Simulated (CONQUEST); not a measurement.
# Run report: Ti, single-point calculation at one volume of an equation of state

- system: Ti (P6₃/mmc, 4 atoms in the cell)
- method: Kohn-Sham DFT of a periodic cell, PBEsol, PseudoDojo NC PBEsol, no spin polarisation (CONQUEST 1.3)

The structure derives from an entry of the Crystallography Open Database. It belongs to a series of runs on one base structure; here: volume scaled by 1.02.

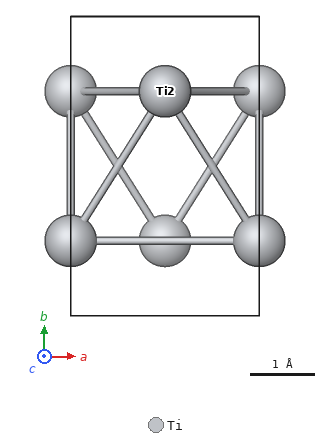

The input geometry (ball-and-stick view of the cell of the calculation, along the c axis; atoms are numbered from 1 in the order of the input). An atom can appear more than once, as a periodic image. Near neighbours in the periodic cell (some may lie outside the picture): Ti has 12 Ti at 2.91 to 2.97 Å.

## Input
```
IO.Title Ti
IO.Coordinates coords.dat
IO.FractionalAtomicCoords T
IO.Iprint 2
IO.Iprint_init 1
General.NumberOfSpecies 1
General.PseudopotentialType hamann
AtomMove.TypeOfRun static
AtomMove.FullStress T
Grid.PointsAlongX 32
Grid.PointsAlongY 60
Grid.PointsAlongZ 60
DM.SolutionMethod diagon
Diag.MPMesh T
Diag.GammaCentred T
Diag.MPMeshX 9
Diag.MPMeshY 6
Diag.MPMeshZ 5
Diag.kT 0.00183747
minE.SCTolerance 1e-6
SC.MaxIters 100
IO.AtomChargeOutput T
%block ChemicalSpeciesLabel
1 47.880 Ti
%endblock
```

Command:
```bash
OMP_NUM_THREADS=1 Conquest
```

## Output
```
Simulation cell dimensions:     5.6116 a0 x     8.9025 a0 x     9.7196 a0

      Atomic coordinates (a0)
         Atom         X         Y         Z  Species
            1    0.0000    6.6769    3.2399        1
            2    2.8058    6.6769    8.0997        1
            3    0.0000    2.2256    6.4797        1
            4    2.8058    2.2256    1.6199        1

         Monkhorst-Pack mesh:   9 x   6 x   5 gamma-centred
        This calculation includes non-local pseudopotentials,
         with a maximum core radius of      8.22691935

    Job title: Ti
    Job to be run: static calculation

    Ground state search:
      Support functions represented with PAO basis
      1:1 PAO to SF mapping
      Non-spin-polarised electrons
      Solving for the K matrix using diagonalisation
      Using Fermi-Dirac smearing

    Integration grid size:     32 x   60 x   60

    Integration grid spacing:  0.175 a0 x 0.148 a0 x 0.162 a0

    Number of species:  1
    --------------------------------------------------------
    |   #  mass (au)  Charge (e)  SF Rad (a0)  NSF  Label  |
    --------------------------------------------------------
    |   1     47.880      12.000        8.417   19  Ti     |
    --------------------------------------------------------
          SCF tolerance:                 0.00000100
          SCF iterations:               100

    LibXC version:  6. 2. 2
    Using the GGA functional Perdew, Burke & Ernzerhof SOL
    Using the GGA functional Perdew, Burke & Ernzerhof SOL

           radial cut-off to be used is taken to be max PAO cut-off radius for this species:    8.226919

           greatest ang. mom. for making density from PAOs:  2
    Minimum blocs/proc is     1800. Maximum blocs/proc is     1800
    set_atom_dens: In set_atomic_density, electrons :      48.000000000000
 matrix_size & matrix_size_padH =           76          76

    Screened ion int: energy:    -183.184725904541 Ha

    new_SC_potl: Starting.  Tolerance:  0.10000E-05

    PulayMixSC: Starting Pulay mixing, A_up =  0.500 A_dn =  0.500
    PulayMixSC: Spin non-polarised calculation.
          Harris-Foulkes Energy            :      -237.204327958139601 Ha
          GroundState Energy (E-(1/2)TS)   :      -237.204852620499793 Ha
          Free Energy (E-TS)               :      -237.205377282860013 Ha
          DFT Total Energy                 :      -237.136637315965345 Ha
          Total number of electrons        :        48.000000000000412
    PulayMixSC: Pulay iteration     1 residual:              0.28006E-02
          Harris-Foulkes Energy            :      -237.174419619812880 Ha
          GroundState Energy (E-(1/2)TS)   :      -237.175025171974028 Ha
          Free Energy (E-TS)               :      -237.175630724135203 Ha
          DFT Total Energy                 :      -237.172967804881836 Ha
          Total number of electrons        :        48.000044502489772
    PulayMixSC: Pulay iteration     2 residual:              0.69979E-03
          Harris-Foulkes Energy            :      -237.173753374872319 Ha
          GroundState Energy (E-(1/2)TS)   :      -237.174347818613199 Ha
          Free Energy (E-TS)               :      -237.174942262354080 Ha
          DFT Total Energy                 :      -237.173686886075046 Ha
          Total number of electrons        :        48.000064692774174
    PulayMixSC: Pulay iteration     3 residual:              0.30815E-03
          Harris-Foulkes Energy            :      -237.173686177378727 Ha
          GroundState Energy (E-(1/2)TS)   :      -237.174286647179116 Ha
          Free Energy (E-TS)               :      -237.174887116979534 Ha
          DFT Total Energy                 :      -237.173684136482450 Ha
          Total number of electrons        :        48.000089710778489
    PulayMixSC: Pulay iteration     4 residual:              0.23800E-04
          Harris-Foulkes Energy            :      -237.173688497207479 Ha
          GroundState Energy (E-(1/2)TS)   :      -237.174287203610561 Ha
          Free Energy (E-TS)               :      -237.174885910013643 Ha
          DFT Total Energy                 :      -237.173688161384945 Ha
          Total number of electrons        :        48.000089500107350
    PulayMixSC: Pulay iteration     5 residual:              0.63361E-05
          Harris-Foulkes Energy            :      -237.173686984876184 Ha
          GroundState Energy (E-(1/2)TS)   :      -237.174286244322786 Ha
          Free Energy (E-TS)               :      -237.174885503769417 Ha
          DFT Total Energy                 :      -237.173686906813941 Ha
          Total number of electrons        :        48.000089447006573
    PulayMixSC: Pulay iteration     6 residual:              0.29315E-05
          Harris-Foulkes Energy            :      -237.173687107262253 Ha
          GroundState Energy (E-(1/2)TS)   :      -237.174286193132644 Ha
          Free Energy (E-TS)               :      -237.174885279003036 Ha
          DFT Total Energy                 :      -237.173687107232752 Ha
          Total number of electrons        :        48.000088798230358
    PulayMixSC: Pulay iteration     7 residual:              0.93201E-07
    PulayMixSC: Reached SCF tolerance of  0.93201E-07 after      7 iterations
      | Number of electrons      =        48.000089
      |* band energy as 2Tr[K.H] =       -59.907615437221779 Ha
      |  screened ion-ion energy =      -183.184725904540670 Ha
      |  Ha correction           =         1.748575431451322 Ha
      |  XC correction           =         4.170078651285543 Ha
      | GS Energy as E-(1/2)TS   =      -237.174286193132644 Ha
      | Free Energy as E-TS      =      -237.174885279003036 Ha
      |* Harris-Foulkes energy   =      -237.173687107262253 Ha
      |* DFT total energy        =      -237.173687107232752 Ha
      |  estimated accuracy      =        -0.000000000029502 Ha

    force: Forces on atoms (Ha/a0)
    force:  Atom   X              Y              Z
    force:     1   0.0000000000   0.0000000000  -0.0001148265
    force:     2   0.0000000000   0.0000000000  -0.0001148250
    force:     3   0.0000000000  -0.0000000000   0.0001148234
    force:     4  -0.0000000000  -0.0000000000   0.0001148280

    force: Maximum force :        0.00011483(Ha/a0) on atom         4 in z direction
    force: Force Residual:        0.00011483 Ha/a0
    force: Total stress:          6.40696896     0.00000000     0.00000000 GPa
                             0.00000000     6.48240799     0.00000000
                             0.00000000    -0.00000000     6.38026376
    force: Average pressure:     -6.42321357 GPa

    force: Finished force
    get_E_and_F: Change in energy during last step of electronic optimisation: -0.12239E-06

    BIBLIOGRAPHY: Please consider citing the following references in the conquest.bib file

    CONQUEST:         Bowler2002pt, Miyazaki2004, Nakata2020
    Basis:            Bowler2019
    DM:               Bowler:2006xr
    Pseudopotentials: Hamann2013, Bowler2019
    XC references from LibXC:
```

## File coords.dat
```
    5.6116116341     0.0000000000     0.0000000000
    0.0000000000     8.9024889652     0.0000000000
    0.0000000000     0.0000000000     9.7195964621
4
  0.0000000000   0.7500000000   0.3333333330 1 T T T
  0.5000000000   0.7500000000   0.8333333330 1 T T T
  0.0000000000   0.2500000000   0.6666666670 1 T T T
  0.5000000000   0.2500000000   0.1666666670 1 T T T
```

## Results in brief

| quantity | value |
| --- | --- |
| outcome | converged |
| space group (tolerance 0.01 Å) | P6₃/mmc (194) |
| electrons treated | 48 |
| free energy | −6453.8574 eV |
| gap on the k-point mesh | none (metallic) |
| pressure | −6.42 GPa |
| largest force (length of the vector) | 0.006 eV/Å |
| hardware | 1 thread of AMD EPYC (Zen 3), 200 GiB of memory available, shared host |
| wall time | 4.4 min |
| peak memory | 1.6 GiB |

The cell is under a tension of 6.4 GPa at this level, so it is not at its volume of zero pressure.
